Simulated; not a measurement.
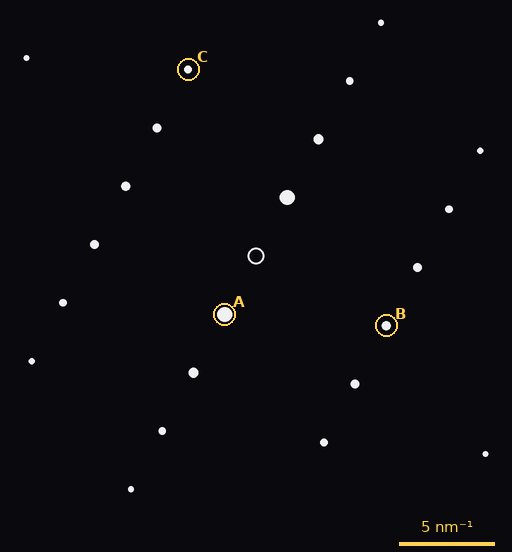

Kinematic zone-axis pattern, calculated for 200 keV electrons with B = 0.8 Å². The zone axis points towards the electron source and the pattern is seen from the source side.

Crystal: PrS, space group Fm-3m (No. 225), a = 5.733 Å. Structure: the input geometry of an electronic-structure calculation (not necessarily at equilibrium).

Spot A is indexed 0 0 -2 and spot B -2 4 0.

**Give hkl for C.**

C = −2A − B = 2 -4 4 (d = 0.956 Å).

**Find the zone axis.**

The cross product of A and B is parallel to [210]; every spot obeys hu + kv + lw = 0.

Timing: the calculation behind this (4 atoms in its input) took 4 min of wall time on 2 threads (processor not recorded). The program was a development build.
